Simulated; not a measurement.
**Geometry relaxation of Li₁₅S₈ (charge −1) (part 1 of 2)**

Li₁₅S₈ (defect cell, 23 atoms in the cell, total charge −1), computed with DFT PBE, scalar-relativistic, plane waves, PAW, no spin polarisation.

The structure derives from an entry of the Crystallography Open Database.

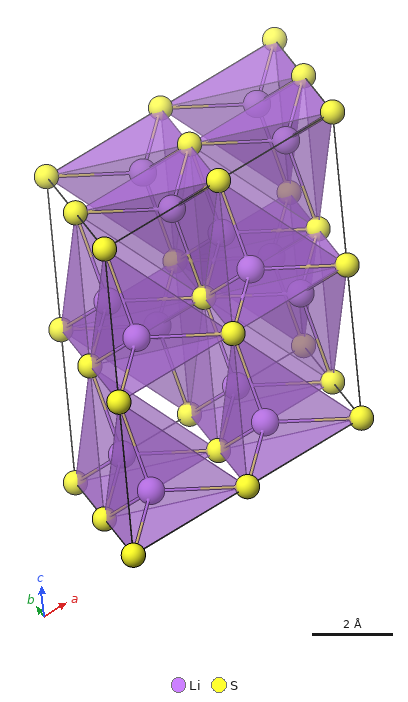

Figure 1. The structure as given in the input (polyhedral view of the cell of the calculation, seen slightly off an axis; polyhedra are completed across the faces of the cell).

Input file:
```yaml
crystal:
  lattice:
    - [0.0, 5.7056319347, -5.7056319347]
    - [5.7056319347, 5.7056319347, 0.0]
    - [5.7056319347, 0.0, -5.7056319347]
  atoms:
    - { symbol: Li, position: [0.125, 0.625, 0.125] }
    - { symbol: Li, position: [0.375, 0.875, 0.375] }
    - { symbol: Li, position: [0.875, 0.375, 0.375] }
    - { symbol: Li, position: [0.875, 0.875, 0.375] }
    - { symbol: Li, position: [0.375, 0.375, 0.875] }
    - { symbol: Li, position: [0.375, 0.875, 0.875] }
    - { symbol: Li, position: [0.875, 0.375, 0.875] }
    - { symbol: Li, position: [0.875, 0.875, 0.875] }
    - { symbol: Li, position: [0.125, 0.125, 0.125] }
    - { symbol: Li, position: [0.625, 0.125, 0.125] }
    - { symbol: Li, position: [0.625, 0.625, 0.125] }
    - { symbol: Li, position: [0.125, 0.125, 0.625] }
    - { symbol: Li, position: [0.125, 0.625, 0.625] }
    - { symbol: Li, position: [0.625, 0.125, 0.625] }
    - { symbol: Li, position: [0.625, 0.625, 0.625] }
    - { symbol: S, position: [0.0, 0.5, 0.5] }
    - { symbol: S, position: [0.0, 0.0, 0.5] }
    - { symbol: S, position: [0.5, 0.5, 0.5] }
    - { symbol: S, position: [0.5, 0.0, 0.5] }
    - { symbol: S, position: [0.0, 0.5, 1.0] }
    - { symbol: S, position: [0.0, 0.0, 1.0] }
    - { symbol: S, position: [0.5, 0.5, 1.0] }
    - { symbol: S, position: [0.5, 0.0, 1.0] }
total_charge: -1
basis:
  ecutwfc: 420
  xc_grid: 2
kpoints:
  mp_grid: { grid: [2, 2, 2], shift: [0.0, 0.0, 0.0] }
hamiltonian:
  xc: pbe
scf:
  occupations: { method: gaussian, width: 0.02 }
output:
  forces: true
  stress: false
  eigenvalues: true
  write_density: true
  write_potential: true
  elf: true
  volumetric_format: npy
relax:
  adjacent_minimum: "off"
  f_tol: 0.02
  max_steps: 60
```

Command:
```bash
dft run input.yaml --threads 4 --pin off --max-ram 10240MiB --backend cpu --events-out ev --progress --plain --runs-dir out
```

Log:
```
Engine: dft, aarch64-unknown-linux-gnu
Pseudopotentials: kind: paw
Pseudopotential: Li, paw, valence charge 3, recommended cutoff 420 eV (normal), Li.paw
Pseudopotential: S, paw, valence charge 6, recommended cutoff 420 eV (normal), S.paw
Functional definition: PBE
  parameter kappa = 0.804
  parameter beta = 0.06672455060314922
  exchange = pbe_x(kappa = kappa, mu = beta*pi^2/3)
  correlation = pbe_c(beta = beta)
Crystal: 23 atoms, lattice volume = 371.485 Å³
Basis set: ecut = 420 eV, 7343 PW (Γ), exchange–correlation on 108×108×108 points (8 copies of the dense FFT grid, shifted against one another)
Bands: 70, of which v1, the nominal top of the filled ones, is band 47 counted from 1 (46 counted from 0)
Symmetry: 24 space group operations
Space group: F-43m (ITA 216), of the structure as read, at distance tolerance 7.2e-5 Å
k-points: 3 of 8
Non-local potential: Li, projectors of the file, l = 0: 3, l = 1: 2, l = 2: 1
Non-local potential: S, projectors of the file, l = 0: 2, l = 1: 2, l = 2: 2
PAW form: soft (Blöchl's): semilocal exchange-correlation on the pseudo side does not see the compensation charge
PAW one-centre angular grid: Li, 110 points (default); XC on 64 Gauss nodes
PAW one-centre angular grid: S, 110 points (default); XC on 64 Gauss nodes
Initial density: superposition of atomic densities (neutral atoms scaled as one to the charged cell's electrons: chi_scale 0, normalization atom), corrected by the library's trained network
Initial wavefunctions: pseudopotential atomic-orbital guess
Functional: x = pbe(κ = 0.804, μ = 0.2195149727645171), c = pbe(β = 0.06672455060314922)
SCF iter   1: F=—  HF=-10313.640717 eV  |F-HF|=—  |Δ(HF+E_count)|=         —  Δρ=6.75e-3  dr2=1.64e-1  ethr=1.77e-3  ⟨swp⟩=10.3  Hψ=1105  notcnv=0  defer=9
preconditioner: auto → Resta (q_TF=auto, 2.170 Å⁻¹)  ε∞=3.3  [insulator: Δε(μ)=3.140 eV  Ē_g=10.271 eV  σ=0.020 eV  W_gap=1.00  n_scr=58 (ndim 8)  ℏωp=15.4 eV  f_vac=0.003  D(μ)=0.00/eV (n_scr^D=0)  ε∞_Penn≈3.3]
SCF iter   2: F=—  HF=-10313.593934 eV  |F-HF|=—  |Δ(HF+E_count)|=   4.68e-2  Δρ=3.56e-3  dr2=4.78e-2  ethr=1.74e-4  ⟨swp⟩=2.3  Hψ=258  notcnv=0  defer=53
SCF iter   3: F=—  HF=-10313.574791 eV  |F-HF|=—  |Δ(HF+E_count)|=   1.91e-2  Δρ=4.33e-4  dr2=2.10e-3  ethr=5.09e-5  ⟨swp⟩=3.0  Hψ=287  notcnv=0  defer=53
SCF iter   4: F=—  HF=-10313.573248 eV  |F-HF|=—  |Δ(HF+E_count)|=   1.54e-3  Δρ=1.74e-4  dr2=1.55e-4  ethr=2.23e-6  ⟨swp⟩=2.0  Hψ=236  notcnv=0  defer=53
iter 5 did not close the SCF: its close was put off for the readings that it lacked (scf_convergence_deferred on its scf_iter line)
SCF iter   5: F=-10313.573316 eV  HF=-10313.573311 eV  |F-HF|=5.54e-6  |Δ(HF+E_count)|=   6.27e-5  Δρ=2.72e-5  dr2=4.29e-6  ethr=1.65e-7  ⟨swp⟩=2.0  Hψ=255  notcnv=0  defer=53
SCF iter   6: F=-10313.573318 eV  HF=-10313.573317 eV  |F-HF|=3.68e-7  |Δ(HF+E_count)|=   6.69e-6  Δρ=7.88e-6  dr2=3.47e-7  ethr=4.57e-9  ⟨swp⟩=16.7  Hψ=1781  notcnv=0
SCF 1 converged in 6 iterations: F = -10313.573318 eV  dr2 = 3.47e-7
  greatest PAW one-centre occupation: 1.000 electrons in one spin orbital (limit 2), on the Li atom at site 14 (counted from 0), in its partial waves of l = 0
relax step   1: F+E_penalty+E_count = -10313.57331774 eV  Δ(F+E_penalty+E_count) = +0.000e0 eV  max|allowed force component| = 4.620e-1 eV/Å  Δτ_max = 0.0000 Å  (6 SCF iters, dr2 threshold 1.00e-5 eV, accepted)
Initial density: handed on by an earlier stage of this run
Initial wavefunctions: those handed on with the density
iter 1 solved again at ethr=6.65e-5 eV; its pass at ethr=3.10e-3 eV (dr2=6.25e-2 eV) is discarded
SCF iter   1: F=—  HF=-10313.864630 eV  |F-HF|=—  |Δ(HF+E_count)|=         —  Δρ=3.79e-3  dr2=6.09e-2  ethr=6.65e-5  ⟨swp⟩=1.3  Hψ=699  notcnv=0  defer=53
preconditioner: auto → Resta (q_TF=auto, 2.170 Å⁻¹)  ε∞=3.2  [insulator: Δε(μ)=3.353 eV  Ē_g=10.303 eV  σ=0.020 eV  W_gap=1.00  n_scr=58 (ndim 8)  ℏωp=15.4 eV  f_vac=0.001  D(μ)=0.00/eV (n_scr^D=0)  ε∞_Penn≈3.2]
SCF iter   2: F=—  HF=-10313.860080 eV  |F-HF|=—  |Δ(HF+E_count)|=   4.55e-3  Δρ=1.86e-3  dr2=9.21e-3  ethr=6.48e-5  ⟨swp⟩=2.3  Hψ=245  notcnv=0  defer=53
SCF iter   3: F=—  HF=-10313.862265 eV  |F-HF|=—  |Δ(HF+E_count)|=   2.19e-3  Δρ=4.79e-4  dr2=7.17e-4  ethr=9.79e-6  ⟨swp⟩=2.0  Hψ=237  notcnv=0  defer=53
SCF iter   4: F=—  HF=-10313.862676 eV  |F-HF|=—  |Δ(HF+E_count)|=   4.11e-4  Δρ=6.08e-5  dr2=1.59e-5  ethr=7.63e-7  ⟨swp⟩=2.0  Hψ=222  notcnv=0  defer=53
SCF iter   5: F=-10313.862701 eV  HF=-10313.862701 eV  |F-HF|=1.00e-7  |Δ(HF+E_count)|=   2.47e-5  Δρ=1.46e-5  dr2=1.24e-6  ethr=1.42e-8  ⟨swp⟩=18.7  Hψ=1968  notcnv=0
SCF 2 converged in 5 iterations: F = -10313.862701 eV  dr2 = 1.24e-6
relax step   2: F+E_penalty+E_count = -10313.86270072 eV  Δ(F+E_penalty+E_count) = -2.894e-1 eV  max|allowed force component| = 1.010e-1 eV/Å  Δτ_max = 0.1209 Å  (5 SCF iters, dr2 threshold 1.33e-5 eV, accepted)
SCF iter   1: F=—  HF=-10313.879341 eV  |F-HF|=—  |Δ(HF+E_count)|=         —  Δρ=1.01e-3  dr2=1.19e-2  ethr=3.18e-5  ⟨swp⟩=3.3  Hψ=426  notcnv=0  defer=53
preconditioner: auto → Resta (q_TF=auto, 2.170 Å⁻¹)  ε∞=3.2  [insulator: Δε(μ)=3.366 eV  Ē_g=10.301 eV  σ=0.020 eV  W_gap=1.00  n_scr=58 (ndim 8)  ℏωp=15.4 eV  f_vac=0.002  D(μ)=0.00/eV (n_scr^D=0)  ε∞_Penn≈3.2]
SCF iter   2: F=—  HF=-10313.876957 eV  |F-HF|=—  |Δ(HF+E_count)|=   2.38e-3  Δρ=4.49e-4  dr2=1.17e-3  ethr=1.27e-5  ⟨swp⟩=2.0  Hψ=268  notcnv=0  defer=53
SCF iter   3: F=—  HF=-10313.876866 eV  |F-HF|=—  |Δ(HF+E_count)|=   9.09e-5  Δρ=1.44e-4  dr2=7.56e-5  ethr=1.24e-6  ⟨swp⟩=2.0  Hψ=230  notcnv=0  defer=53
SCF iter   4: F=—  HF=-10313.876663 eV  |F-HF|=—  |Δ(HF+E_count)|=   2.03e-4  Δρ=1.93e-5  dr2=2.38e-6  ethr=8.04e-8  ⟨swp⟩=2.0  Hψ=220  notcnv=0  defer=53
SCF iter   5: F=-10313.876665 eV  HF=-10313.876665 eV  |F-HF|=2.78e-10  |Δ(HF+E_count)|=   2.08e-6  Δρ=6.48e-6  dr2=2.79e-7  ethr=6.78e-10  ⟨swp⟩=17.7  Hψ=1691  notcnv=0
SCF 3 converged in 5 iterations: F = -10313.876665 eV  dr2 = 2.79e-7
relax step   3: F+E_penalty+E_count = -10313.87666534 eV  Δ(F+E_penalty+E_count) = -1.396e-2 eV  max|allowed force component| = 3.611e-2 eV/Å  Δτ_max = 0.0304 Å  (5 SCF iters, dr2 threshold 6.37e-7 eV, accepted)
SCF iter   1: F=—  HF=-10313.879800 eV  |F-HF|=—  |Δ(HF+E_count)|=         —  Δρ=5.20e-4  dr2=3.77e-3  ethr=2.27e-5  ⟨swp⟩=2.3  Hψ=363  notcnv=0  defer=53
preconditioner: auto → Resta (q_TF=auto, 2.170 Å⁻¹)  ε∞=3.2  [insulator: Δε(μ)=3.360 eV  Ē_g=10.296 eV  σ=0.020 eV  W_gap=1.00  n_scr=58 (ndim 8)  ℏωp=15.4 eV  f_vac=0.002  D(μ)=0.00/eV (n_scr^D=0)  ε∞_Penn≈3.2]
SCF iter   2: F=—  HF=-10313.878956 eV  |F-HF|=—  |Δ(HF+E_count)|=   8.44e-4  Δρ=1.98e-4  dr2=2.95e-4  ethr=4.01e-6  ⟨swp⟩=2.0  Hψ=278  notcnv=0  defer=53
SCF iter   3: F=—  HF=-10313.878908 eV  |F-HF|=—  |Δ(HF+E_count)|=   4.81e-5  Δρ=6.50e-5  dr2=1.44e-5  ethr=3.13e-7  ⟨swp⟩=2.0  Hψ=221  notcnv=0  defer=53
SCF iter   4: F=—  HF=-10313.878606 eV  |F-HF|=—  |Δ(HF+E_count)|=   3.02e-4  Δρ=7.68e-6  dr2=2.64e-7  ethr=1.53e-8  ⟨swp⟩=2.0  Hψ=292  notcnv=0  defer=53
SCF iter   5: F=-10313.878606 eV  HF=-10313.878606 eV  |F-HF|=1.30e-9  |Δ(HF+E_count)|=   2.20e-7  Δρ=1.84e-6  dr2=1.66e-8  ethr=1.06e-10  ⟨swp⟩=15.0  Hψ=1410  notcnv=0
SCF 4 converged in 5 iterations: F = -10313.878606 eV  dr2 = 1.66e-8
relax step   4: F+E_penalty+E_count = -10313.87860640 eV  Δ(F+E_penalty+E_count) = -1.941e-3 eV  max|allowed force component| = 9.365e-3 eV/Å  Δτ_max = 0.0115 Å  (5 SCF iters, accepted)
```

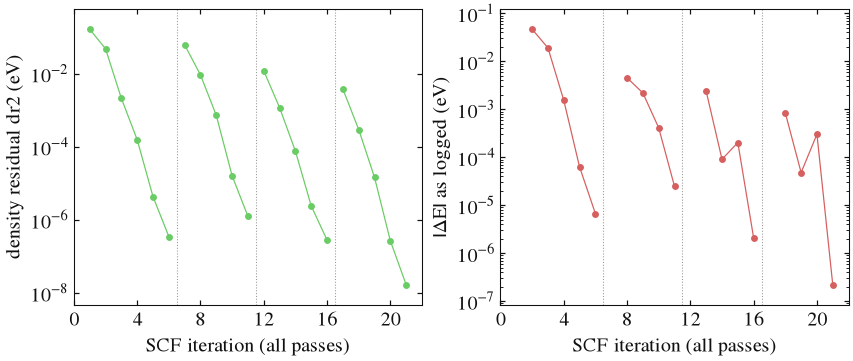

Figure 2. Convergence of the self-consistent field: density residual dr2 and size of the energy change against the SCF iteration. The dotted lines part the SCF passes of the relaxation: geometry steps, rejected trials and re-solves on a re-selected basis. The passes take 6, 5, 5 and 5 iterations.

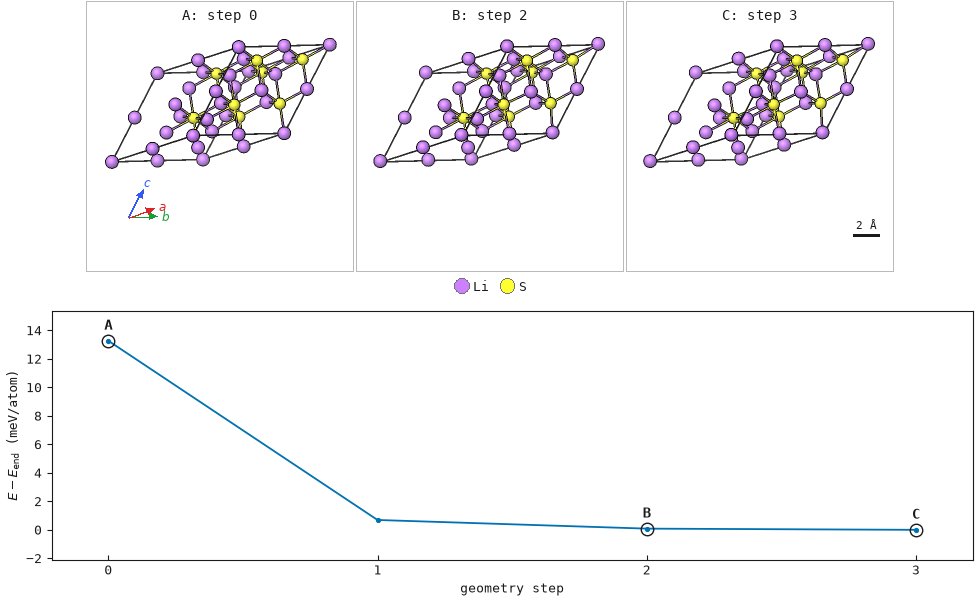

Figure 3. Frames of the relaxation (ball-and-stick view of the cell of the calculation (origin shifted), seen at an oblique angle) above the curves, on which the letters mark them (the first geometry is step 0 here and step 1 in the log).

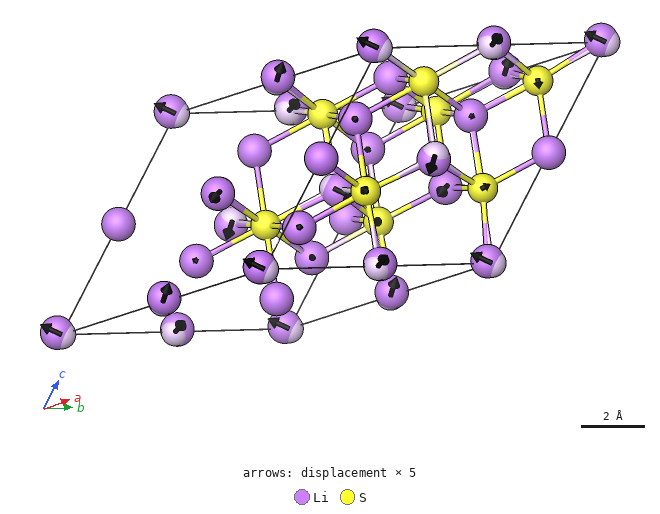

Figure 4. Start (faint) and end (solid) with the displacements as black arrows, magnified 5 times (ball-and-stick view of the cell of the calculation (origin shifted), seen at an oblique angle). Over 3 geometry steps the energy falls by 13.3 meV per atom. The largest force component goes from 0.46 to 0.0094 eV/Å. The largest moves, 0.16 Å, are those of Li1, Li10, Li11, Li12, Li13 and Li14. By element the largest moves are Li 0.16 Å, S 0.07 Å. The cell doesn't change. Among the contacts that change: Li10–S21 2.471 → 2.567 Å, Li15–S16 2.471 → 2.399 Å, Li10–S19 2.471 → 2.411 Å, Li2–S18 2.471 → 2.423 Å. Among the angles that change: S16–Li1–S22 109.5° → 118.8°, S20–Li1–S21 109.5° → 103.9°. (Atoms are counted from 1 in the order of the input.)

```
SCF converged after 5 iterations
Free energy (F): -10313.878606 eV
Harris-Foulkes:  -10313.878606 eV  (|F-HF|=1.30e-9)
Internal energy: -10313.878606 eV  (E = F + TS)
E sigma→0 (E₀):  -10313.878606 eV
Fermi energy:    3.874928 eV
--- Per-component energies (eV) ---
  E_band       = -1360.245149
  E_kinetic    = 1207.597206
  E_local      = -2936.228249  (includes V_loc(G=0)·N_el)
  E_nonlocal   = -270.636141
  E_hartree    = 901.563820
  E_xc         = -957.719003
  E_vxc        = -932.778843  (∫ρ·V_xc dr)
  E_paw        = -5119.117507  (= ΣΔE_a)
  E_vpaw       = -231.324284  (= ΣTr[D̂ρ^β])
  E_aug_tail   = 0.000259  (compensation charges beyond the density's cutoff)
  E_ewald      = -3139.338991
  E_smearing   = -0.000000  (= −TS)
  E_closure    = -0.000000  (closes the sum)
  E_deformation_potential = -11.603564  (in the stress; not in F)
  Σ components = -10313.878606   (vs F -10313.878606, Δ=0.00e0)
--- Forces (eV/Å), atoms counted from 1 ---
  atom   1  Li    -0.00000000    -0.00000000    -0.00936511
  atom   2  Li     0.00000000     0.00000000     0.00085421
  atom   3  Li    -0.00085421     0.00000000    -0.00000000
  atom   4  Li     0.00000000     0.00085421     0.00000000
  atom   5  Li     0.00000000    -0.00085421    -0.00000000
  atom   6  Li     0.00085421     0.00000000    -0.00000000
  atom   7  Li     0.00000000     0.00000000    -0.00085421
  atom   8  Li     0.00000000     0.00000000    -0.00000000
  atom   9  Li    -0.00000000    -0.00000000     0.00000000
  atom  10  Li     0.00936511    -0.00000000     0.00000000
  atom  11  Li    -0.00000000    -0.00936511    -0.00000000
  atom  12  Li    -0.00000000     0.00936511     0.00000000
  atom  13  Li    -0.00936511    -0.00000000     0.00000000
  atom  14  Li    -0.00000000    -0.00000000     0.00936511
  atom  15  Li    -0.00000000    -0.00000000     0.00000000
  atom  16  S     -0.00364497     0.00364497    -0.00364497
  atom  17  S     -0.00044388     0.00044388     0.00044388
  atom  18  S     -0.00364497    -0.00364497     0.00364497
  atom  19  S      0.00364497     0.00364497     0.00364497
  atom  20  S     -0.00044388    -0.00044388    -0.00044388
  atom  21  S      0.00044388     0.00044388    -0.00044388
  atom  22  S      0.00364497    -0.00364497    -0.00364497
  atom  23  S      0.00044388    -0.00044388     0.00044388
  max |Σ_I F_I| component: 3.55e-17 eV/Å
--- Band table (eV) ---
```

The PBE relaxation behind this (23 atoms in its input) took 5.1 s (wall time) on 4 threads of Arm Neoverse V2, with a peak memory of 0.73 GiB. The host was shared, so the time is rough. The program was a development build.
